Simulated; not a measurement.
# HfSiO4: a changed input and its effect

System: HfSiO4 (12 atoms in the cell).
Method of run 1: DFT, r2SCAN, plane waves, PAW, no spin polarisation.

The structure derives from a Materials Project entry. The geometry comes from this level: PBE. Text and figures count atoms from 1; the logs count them from 0 in places.

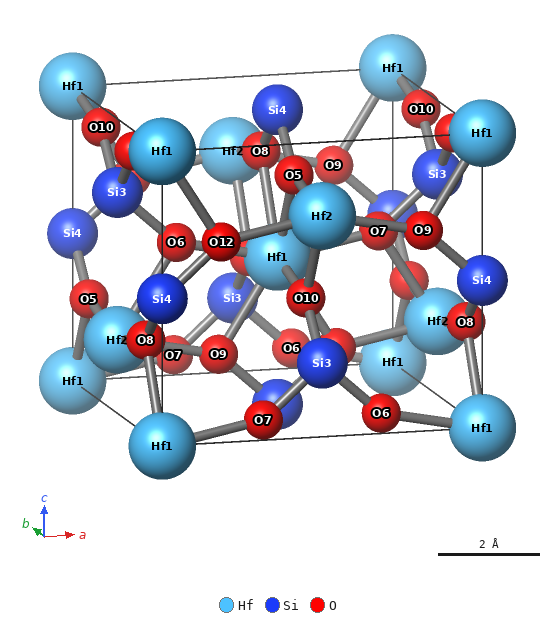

Figure 1. The starting structure (ball-and-stick view of the cell 2 times as large as that of the calculation, set on its symmetry axes, seen slightly off an axis; atoms are numbered from 1 in the order of the input). An atom can appear more than once, as a periodic image.

### The input, run 1
```yaml
crystal:
  lattice:
    - [-3.3226719005, 3.3226719005, 3.0071568535]
    - [3.3226719005, -3.3226719005, 3.0071568535]
    - [3.3226719005, 3.3226719005, -3.0071568535]
  atoms:
    - { symbol: Hf, position: [0.0, 0.0, 0.0] }
    - { symbol: Hf, position: [0.75, 0.25, 0.5] }
    - { symbol: Si, position: [0.25, 0.75, 0.5] }
    - { symbol: Si, position: [0.5, 0.5, 0.0] }
    - { symbol: O, position: [0.1347332063, 0.3189305722, 0.8158026341] }
    - { symbol: O, position: [0.0689305722, 0.7531279381, 0.6841973659] }
    - { symbol: O, position: [0.0689305722, 0.3847332063, 0.3158026341] }
    - { symbol: O, position: [0.5031279381, 0.3189305722, 0.1841973659] }
    - { symbol: O, position: [0.6810694278, 0.4968720619, 0.8158026341] }
    - { symbol: O, position: [0.6152667937, 0.9310694278, 0.6841973659] }
    - { symbol: O, position: [0.2468720619, 0.9310694278, 0.3158026341] }
    - { symbol: O, position: [0.6810694278, 0.8652667937, 0.1841973659] }
kpoints:
  mp_grid: { grid: [6, 6, 6] }
hamiltonian:
  xc: r2scan
scf:
  occupations: { method: fermi_dirac, width: 0.02 }
relax:
  f_tol: 0.005
  cell: {}
output:
  write_density: true
  write_potential: true
  elf: true
  volumetric_format: npy
```

Hardware: 1 × NVIDIA H100 80GB HBM3, 2 threads of AMD EPYC (Zen 3), 1656 GiB of memory available, shared host.

### Output, shortened to warnings, some set-up lines, iterations and results (run 1)
```
Basis set: ecut = 500 eV, 3347 PW (Γ), exchange–correlation on 180×180×180 points (64 copies of the dense FFT grid, shifted against one another)
Symmetry: 16 space group operations
k-points: 30 of 216
Initial density: superposition of atomic densities (neutral atoms: chi_scale 0, normalization atom), corrected by the library's trained network
[...]
SCF iter   1: F=—  HF=-37313.200898 eV  |F-HF|=—  |Δ(HF+E_count)|=         —  Δρ=9.39e-3  dr2=1.02e-1  dr2_τ=9.25e-1  ethr=1.77e-3  ⟨swp⟩=6.1  Hψ=7966  notcnv=0  defer=1
SCF iter   2: F=—  HF=-37313.465008 eV  |F-HF|=—  |Δ(HF+E_count)|=   2.64e-1  Δρ=5.45e-3  dr2=2.85e-2  dr2_τ=3.49e-3  ethr=9.44e-5  ⟨swp⟩=3.0  Hψ=4180  notcnv=0  defer=180
SCF iter   3: F=—  HF=-37313.464478 eV  |F-HF|=—  |Δ(HF+E_count)|=   5.30e-4  Δρ=3.11e-3  dr2=6.39e-3  dr2_τ=9.90e-4  ethr=2.64e-5  ⟨swp⟩=2.0  Hψ=3121  notcnv=0  defer=180
SCF iter   4: F=—  HF=-37313.464787 eV  |F-HF|=—  |Δ(HF+E_count)|=   3.08e-4  Δρ=6.03e-4  dr2=4.93e-4  dr2_τ=1.16e-4  ethr=5.91e-6  ⟨swp⟩=2.0  Hψ=3120  notcnv=0  defer=180
SCF iter   5: F=—  HF=-37313.464305 eV  |F-HF|=—  |Δ(HF+E_count)|=   4.81e-4  Δρ=1.76e-4  dr2=2.48e-5  dr2_τ=3.26e-6  ethr=4.56e-7  ⟨swp⟩=2.0  Hψ=3320  notcnv=0  defer=180
[... 44 lines ...]
SCF iter   4: F=—  HF=-37313.534952 eV  |F-HF|=—  |Δ(HF+E_count)|=   7.77e-9  Δρ=1.20e-6  dr2=1.40e-9  dr2_τ=3.12e-10  ethr=8.17e-12  ⟨swp⟩=2.0  Hψ=3596  notcnv=0
SCF iter   5: F=—  HF=-37313.534952 eV  |F-HF|=—  |Δ(HF+E_count)|=  3.20e-10  Δρ=5.79e-7  dr2=3.83e-10  dr2_τ=2.54e-11  ethr=1.30e-12  ⟨swp⟩=2.7  Hψ=3589  notcnv=0
SCF iter   6: F=-37313.534952 eV  HF=-37313.534952 eV  |F-HF|=0.00e0  |Δ(HF+E_count)|=  2.33e-10  Δρ=1.50e-7  dr2=1.31e-11  dr2_τ=6.03e-12  ethr=1.00e-12  ⟨swp⟩=6.5  Hψ=9696  …
SCF 7 converged in 6 iterations: F = -37313.534952 eV  dr2 = 1.31e-11
relax step   7: F+E_penalty+E_count = -37313.53495167 eV  Δ(F+E_penalty+E_count) = +1.912e-3 eV  max|allowed force component| = 2.391e-4 eV/Å  Δτ_max = 0.0000 Å  P = +0.017 …
basis re-selected at this cell: Δ(F+E_penalty+E_count) = +1.912e-3 eV, ΔP = +0.017 GPa vs the last step (what re-selecting the basis moved, of the pressure what is left beyond the Pulay correction that the steps carried, after the strain that the cell walked since its last selection, with what the …
SCF converged after 6 iterations
Free energy (F): -37313.534952 eV
Harris-Foulkes:  -37313.534952 eV  (|F-HF|=0.00e0)
Internal energy: -37313.534952 eV  (E = F + TS)
E sigma→0 (E₀):  -37313.534952 eV
Fermi energy:    12.575725 eV
--- Per-component energies (eV) ---
  E_band       = -294.728946
  E_kinetic    = 2358.019278
  E_local      = -15963.219568  (includes V_loc(G=0)·N_el)
  E_nonlocal   = -2068.157207
  E_hartree    = 7143.647109
  E_xc         = -1262.927999
  E_vxc        = -1540.360208  (∫ρ·V_xc dr)
  E_paw        = -16225.319740  (= ΣΔE_a)
  E_vpaw       = 2543.793327  (= ΣTr[D̂ρ^β])
  E_aug_tail   = 0.008384  (compensation charges beyond the density's cutoff)
  E_vtau       = 87.893137  (kinetic-family band-sum trace: ∫τ·v_τ [+ j·A + Jᵃ·Aᵃ] dr)
  E_ewald      = -11295.819860
  E_core_change = 0.234650  (= ΣΔE_core)
  E_smearing   = -0.000000  (= −TS)
  E_closure    = 0.000000  (closes the sum)
  Σ components = -37313.534952   (vs F -37313.534952, Δ=0.00e0)
--- Forces (eV/Å), atoms counted from 1 ---
  atom   1  Hf     0.00000000     0.00000000     0.00000000
  atom   2  Hf    -0.00000000    -0.00000000     0.00000000
  atom   3  Si     0.00000000    -0.00000000     0.00000000
  atom   4  Si    -0.00000000     0.00000000     0.00000000
  atom   5  O      0.00000000    -0.00023911    -0.00004212
  atom   6  O      0.00023911     0.00000000    -0.00004212
  atom   7  O     -0.00023911     0.00000000    -0.00004212
  atom   8  O     -0.00000000     0.00023911    -0.00004212
  atom   9  O     -0.00023911     0.00000000     0.00004212
  atom  10  O      0.00000000     0.00023911     0.00004212
  atom  11  O     -0.00000000    -0.00023911     0.00004212
  atom  12  O      0.00023911     0.00000000     0.00004212
  max |Σ_I F_I| component: 1.95e-18 eV/Å
--- Stress (GPa, compression-positive) ---
        0.018028      -0.000000      -0.000000
       -0.000000       0.018028      -0.000000
        0.000000       0.000000       0.016118
  P = ⅓ Tr σ = 0.0174 GPa (0.174 kbar)
[...]
```

The input of run 2 differs as follows (lines with − go, lines with + come):
```diff
-  xc: r2scan
+  xc: pbesol
-output:
-  write_density: true
-  write_potential: true
-  elf: true
-  volumetric_format: npy
```

What does this change do to the results?

The total energies belong to different methods, so their difference says nothing on which is more stable or more accurate. The gap on the mesh goes from 6.01 to 5.39 eV. The functional changes from r2SCAN to PBEsol. The SCF takes 48 iterations over all geometry steps against 40. The default cutoff goes from 500 to 420 eV with the change. On the same kind of shared host run 2 took about 0.45 times as long.

### Output, shortened to warnings, some set-up lines, iterations and results (run 2)
```
Basis set: ecut = 420 eV, 2547 PW (Γ), exchange–correlation on 80×80×80 points (8 copies of the dense FFT grid, shifted against one another)
Symmetry: 16 space group operations
k-points: 30 of 216
Initial density: superposition of atomic densities (neutral atoms: chi_scale 0, normalization atom), corrected by the library's trained network
[...]
SCF iter   1: F=—  HF=-36944.271541 eV  |F-HF|=—  |Δ(HF+E_count)|=         —  Δρ=1.69e-2  dr2=3.16e-1  ethr=1.77e-3  ⟨swp⟩=6.1  Hψ=8008  notcnv=0  defer=2
SCF iter   2: F=—  HF=-36944.189670 eV  |F-HF|=—  |Δ(HF+E_count)|=   8.19e-2  Δρ=2.51e-3  dr2=3.17e-3  ethr=2.93e-4  ⟨swp⟩=2.1  Hψ=3252  notcnv=0  defer=180
SCF iter   3: F=—  HF=-36944.190094 eV  |F-HF|=—  |Δ(HF+E_count)|=   4.24e-4  Δρ=1.25e-3  dr2=1.18e-3  ethr=2.93e-6  ⟨swp⟩=2.0  Hψ=3162  notcnv=0  defer=180
SCF iter   4: F=—  HF=-36944.190736 eV  |F-HF|=—  |Δ(HF+E_count)|=   6.42e-4  Δρ=5.56e-4  dr2=2.63e-4  ethr=1.09e-6  ⟨swp⟩=2.2  Hψ=3153  notcnv=0  defer=180
SCF iter   5: F=—  HF=-36944.190181 eV  |F-HF|=—  |Δ(HF+E_count)|=   5.56e-4  Δρ=1.30e-4  dr2=1.74e-5  ethr=2.44e-7  ⟨swp⟩=2.0  Hψ=2700  notcnv=0  defer=180
[... 56 lines ...]
SCF iter   4: F=—  HF=-36944.259586 eV  |F-HF|=—  |Δ(HF+E_count)|=   7.30e-9  Δρ=1.27e-6  dr2=1.59e-9  ethr=1.00e-11  ⟨swp⟩=2.8  Hψ=3349  notcnv=0
SCF iter   5: F=—  HF=-36944.259586 eV  |F-HF|=—  |Δ(HF+E_count)|=  2.55e-10  Δρ=3.98e-7  dr2=2.59e-10  ethr=1.47e-12  ⟨swp⟩=2.0  Hψ=3222  notcnv=0
SCF iter   6: F=-36944.259586 eV  HF=-36944.259586 eV  |F-HF|=1.46e-11  |Δ(HF+E_count)|=  1.02e-10  Δρ=1.88e-7  dr2=5.28e-11  ethr=1.00e-12  ⟨swp⟩=4.4  Hψ=7186  notcnv=0
SCF 9 converged in 6 iterations: F = -36944.259586 eV  dr2 = 5.28e-11
relax step   9: F+E_penalty+E_count = -36944.25958559 eV  Δ(F+E_penalty+E_count) = +7.175e-4 eV  max|allowed force component| = 5.277e-5 eV/Å  Δτ_max = 0.0000 Å  P = -0.007 …
basis re-selected at this cell: Δ(F+E_penalty+E_count) = +7.175e-4 eV, ΔP = -0.005 GPa vs the last step (what re-selecting the basis moved, of the pressure what is left beyond the Pulay correction that the steps carried, after the strain that the cell walked since its last selection, with what the …
SCF converged after 6 iterations
Free energy (F): -36944.259586 eV
Harris-Foulkes:  -36944.259586 eV  (|F-HF|=1.46e-11)
Internal energy: -36944.259586 eV  (E = F + TS)
E sigma→0 (E₀):  -36944.259586 eV
Fermi energy:    12.565708 eV
--- Per-component energies (eV) ---
  E_band       = -219.764437
  E_kinetic    = 2342.881947
  E_local      = -16001.036877  (includes V_loc(G=0)·N_el)
  E_nonlocal   = -2038.714065
  E_hartree    = 7151.921718
  E_xc         = -1290.714085
  E_vxc        = -1377.924053  (∫ρ·V_xc dr)
  E_paw        = -15833.218694  (= ΣΔE_a)
  E_vpaw       = 2551.165827  (= ΣTr[D̂ρ^β])
  E_aug_tail   = 0.019961  (compensation charges beyond the density's cutoff)
  E_ewald      = -11278.247098
  E_core_change = 2.847608  (= ΣΔE_core)
  E_smearing   = -0.000000  (= −TS)
  E_closure    = 0.000000  (closes the sum)
  Σ components = -36944.259586   (vs F -36944.259586, Δ=0.00e0)
--- Forces (eV/Å), atoms counted from 1 ---
  atom   1  Hf    -0.00000000     0.00000000     0.00000000
  atom   2  Hf    -0.00000000     0.00000000     0.00000000
  atom   3  Si    -0.00000000     0.00000000     0.00000000
  atom   4  Si     0.00000000    -0.00000000     0.00000000
  atom   5  O     -0.00000000     0.00003204    -0.00005277
  atom   6  O     -0.00003204     0.00000000    -0.00005277
  atom   7  O      0.00003204     0.00000000    -0.00005277
  atom   8  O      0.00000000    -0.00003204    -0.00005277
  atom   9  O      0.00003204    -0.00000000     0.00005277
  atom  10  O      0.00000000    -0.00003204     0.00005277
  atom  11  O      0.00000000     0.00003204     0.00005277
  atom  12  O     -0.00003204     0.00000000     0.00005277
  max |Σ_I F_I| component: 8.89e-18 eV/Å
--- Stress (GPa, compression-positive) ---
       -0.006678       0.000000       0.000000
        0.000000      -0.006678       0.000000
        0.000000      -0.000000      -0.007201
  P = ⅓ Tr σ = -0.0069 GPa (-0.069 kbar)
--- Relaxed structure (7 steps of the walk, 7 accepted, 2 SCFs on fresh bases) ---
[...]
```

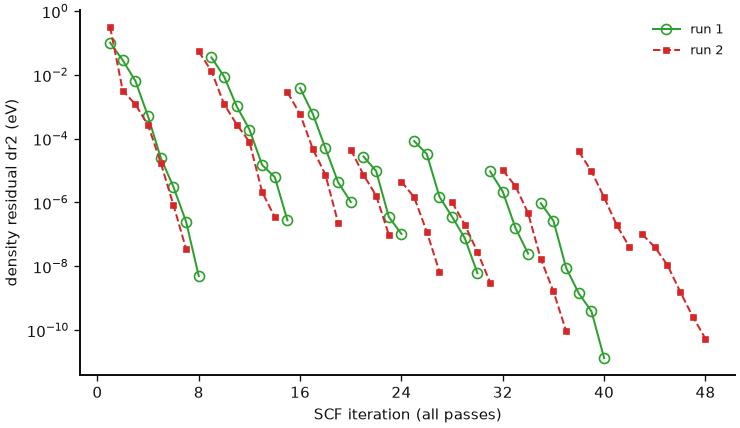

Figure 2. Convergence of the two runs: density residual dr2 against the SCF iteration. A break in a curve parts two SCF passes. Run 1 takes 40 iterations in all, and run 2 takes 48.

### The two runs side by side

| quantity | run 1 | run 2 |
| --- | --- | --- |
| outcome | converged | converged |
| free energy per atom (eV) | −3109.4612 | −3078.6883 |
| gap on the mesh (eV) | 6.01 | 5.39 |
| pressure (GPa) | 0.02 | −0.01 |
| volume per atom (Å³) | 10.78 | 10.77 |
| largest force (eV/Å) | 0.000 | 0.000 |
| SCF iterations | 40 | 48 |
| irreducible k-points | 30 | 30 |
| wall time (shared host) | 30 s | 13 s |

For both runs: Spin–orbit coupling is left out, which matters for Hf.
